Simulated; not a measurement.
# Energy of MoS2 along a shift of atoms along one path

System: MoS2 (Cm, 3 atoms in the cell).
Method: DFT PBE+D3(BJ), scalar-relativistic, plane waves, PAW, no spin polarisation.

The 6 runs differ only in the geometry, by a shift of atoms along one path in a fixed cell. The shift s is measured from run 4: Mo1 moves along the Cartesian direction (0.00, −0.75, 0.66). The structure derives from an entry of the Crystallography Open Database.

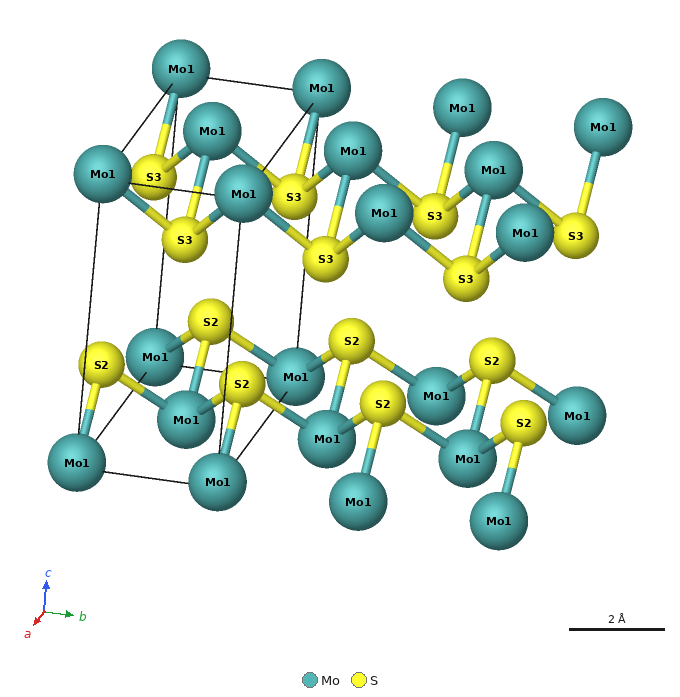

Figure 1. The structure of run 4 (ball-and-stick view of the cell 2 times as large as that of the calculation, set on its symmetry axes, repeated 1 × 3 × 1, seen at an oblique angle; atoms are numbered from 1 in the order of the input).

**Input of run 4**
```yaml
crystal:
  lattice:
    - [1.5667288575, 0.9045513276, 5.9589013495]
    - [-1.5667288575, 0.9045513276, 5.9589013495]
    - [0.0, -1.8091026552, 5.9589013495]
  atoms:
    - { symbol: Mo, position: [-0.0126016111, -0.0126016111, 0.039114377] }
    - { symbol: S, position: [0.7563304588, 0.7563304588, 0.7563304588] }
    - { symbol: S, position: [0.2436695412, 0.2436695412, 0.2436695412] }
basis:
  ecutwfc: 420
kpoints:
  mp_grid: { grid: [18, 18, 18] }
hamiltonian:
  xc: pbe
  dispersion: d3bj
scf:
  occupations: { method: gaussian, width: 0.15 }
output:
  forces: true
  stress: true
  eigenvalues: true
```

Command:
```bash
dft run input.yaml --threads 1 --pin off --max-ram 2560MiB --backend cpu --events-out ev --progress --plain --runs-dir out
```

Lattice vectors (Å) and fractional positions of run 4:
```
   1.566729    0.904551    5.958901
  -1.566729    0.904551    5.958901
   0.000000   -1.809103    5.958901
Mo -0.012602 -0.012602  0.039114
S   0.756330  0.756330  0.756330
S   0.243670  0.243670  0.243670
```

Run 5 differs from it as follows:
```diff
-    - { symbol: Mo, position: [-0.0126016111, -0.0126016111, 0.039114377] }
+    - { symbol: Mo, position: [-0.0151219333, -0.0151219333, 0.0469372525] }
```

**Results, with one run withheld**

```csv
run,shift s of Mo1 (Å),"free energy per atom, from the lowest run given (meV)",pressure (GPa),force along the path (eV/Å)
1,−0.3250,95.25,2.79,3.269
2,−0.2250,17.89,0.70,1.455
3,−0.0750,0.00,0.20,−0.704
4,0.0000,31.70,1.08,−1.863
5,0.0250,?,?,?
6,0.0500,70.12,2.12,−2.768
```

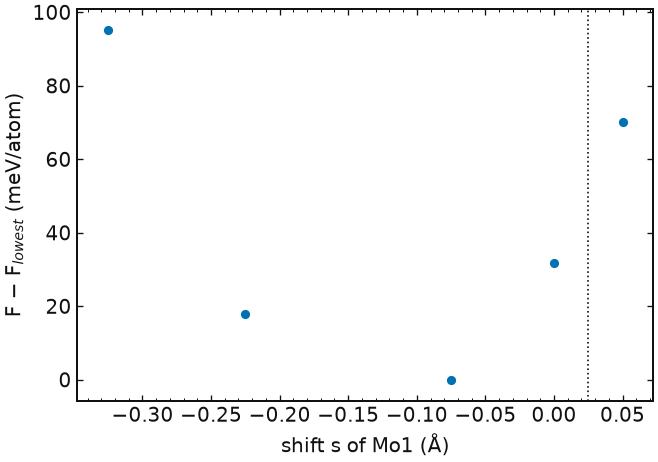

Figure 2. Free energy per atom of the runs given; the dotted line marks run 5.

Fit the runs given and predict run 5.

A cubic polynomial in the coordinate, fitted to the 5 runs given, misses them by at most 0.75 meV per atom. With x = s + 0.1150, it reads F = −6.766 + 53.937 x + 2522 x² − 221.76 x³ (meV per atom). At run 5 it gives 49.61 meV per atom, and the run itself gives 49.03. The slope of the fit gives a force −dF/ds of −2.241 eV/Å along the path (summed over the atoms that move), and the printed forces give −2.300 eV/Å. The fit has its minimum at s = −0.1257 Å.

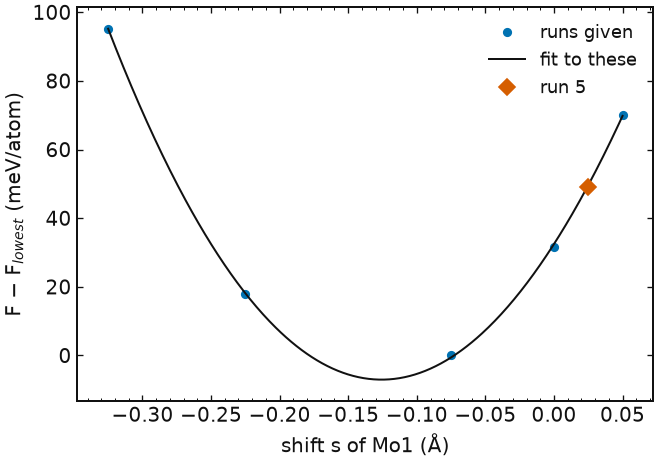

Figure 3. The fit and the withheld run.

**Output, shortened to warnings, some set-up lines, iterations and results (run 5)**
```
Basis set: ecut = 420 eV, 997 PW (Γ), FFT grids on a1−a3, a2−a3, a3, exchange–correlation on 48×48×90 points (8 copies of the dense FFT grid, shifted against one another)
Symmetry: 2 space group operations
k-points: 1550 of 5832 (time reversal used)
Initial density: superposition of atomic densities (neutral atoms: chi_scale 0, normalization atom), corrected by the library's trained network
[...]
SCF iter   1: F=—  HF=-6763.105623 eV  |F-HF|=—  |Δ(HF+E_count)|=         —  Δρ=4.65e-3  dr2=2.51e-2  ethr=1.77e-3  ⟨swp⟩=5.0  Hψ=139875  notcnv=0
SCF iter   2: F=—  HF=-6763.103861 eV  |F-HF|=—  |Δ(HF+E_count)|=   1.76e-3  Δρ=2.57e-3  dr2=8.75e-3  ethr=9.64e-5  ⟨swp⟩=1.0  Hψ=38750  notcnv=0
SCF iter   3: F=—  HF=-6763.103338 eV  |F-HF|=—  |Δ(HF+E_count)|=   5.23e-4  Δρ=4.03e-4  dr2=3.75e-4  ethr=3.37e-5  ⟨swp⟩=1.8  Hψ=34889  notcnv=0
SCF iter   4: F=—  HF=-6763.103286 eV  |F-HF|=—  |Δ(HF+E_count)|=   5.23e-5  Δρ=1.64e-4  dr2=2.07e-5  ethr=1.44e-6  ⟨swp⟩=2.4  Hψ=36276  notcnv=0
SCF iter   5: F=—  HF=-6763.103315 eV  |F-HF|=—  |Δ(HF+E_count)|=   2.92e-5  Δρ=5.14e-5  dr2=1.90e-6  ethr=7.96e-8  ⟨swp⟩=2.1  Hψ=37132  notcnv=0
SCF iter   6: F=-6763.103317 eV  HF=-6763.103317 eV  |F-HF|=9.80e-8  |Δ(HF+E_count)|=   1.26e-6  Δρ=1.24e-5  dr2=8.47e-8  ethr=3.85e-10  ⟨swp⟩=3.5  Hψ=116501  notcnv=0
SCF 1 converged in 6 iterations: F = -6763.103317 eV  dr2 = 8.47e-8
SCF converged after 6 iterations
Free energy (F): -6763.103317 eV
Harris-Foulkes:  -6763.103317 eV  (|F-HF|=9.80e-8)
Internal energy: -6763.093584 eV  (E = F + TS)
E sigma→0 (E₀):  -6763.098450 eV
Entropy (-TS):   -0.009733 eV (-3.244 meV/atom)
Fermi energy:    11.995082 eV
--- Per-component energies (eV) ---
  E_band       = -131.729538
  E_kinetic    = 657.343577
  E_local      = -1774.675525  (includes V_loc(G=0)·N_el)
  E_nonlocal   = 199.840653
  E_hartree    = 672.374565
  E_xc         = -378.726608
  E_vxc        = -405.354651  (∫ρ·V_xc dr)
  E_paw        = -4401.744344  (= ΣΔE_a)
  E_vpaw       = -153.636516  (= ΣTr[D̂ρ^β])
  E_aug_tail   = 0.000045  (compensation charges beyond the density's cutoff)
  E_ewald      = -1736.156347
  E_disp       = -1.349600  (pairwise vdW)
  E_smearing   = -0.009733  (= −TS)
  E_closure    = 0.000000  (closes the sum)
  Σ components = -6763.103317   (vs F -6763.103317, Δ=0.00e0)
--- Forces (eV/Å), atoms counted from 1 ---
  atom   1  Mo     0.00000000     1.03989018    -2.29462577
  atom   2  S      0.00000000    -0.82157938     1.34986157
  atom   3  S      0.00000000    -0.21831645     0.94481850
  max |Σ_I F_I| component: 5.43e-5 eV/Å
--- Stress (GPa, compression-positive) ---
       -0.537568       0.000000       0.000000
        0.000000       3.831330      -2.713636
        0.000000      -2.713637       1.367701
  P = ⅓ Tr σ = 1.5538 GPa (15.538 kbar)
```

Cost: 6 timed runs behind this (PBE+D3(BJ) single point; inputs of 3 atoms) needed 29 to 32 s of wall time each (median 29 s), on one thread of AMD EPYC 9R45 (Zen 5). The hosts were shared, and the program was a development build.
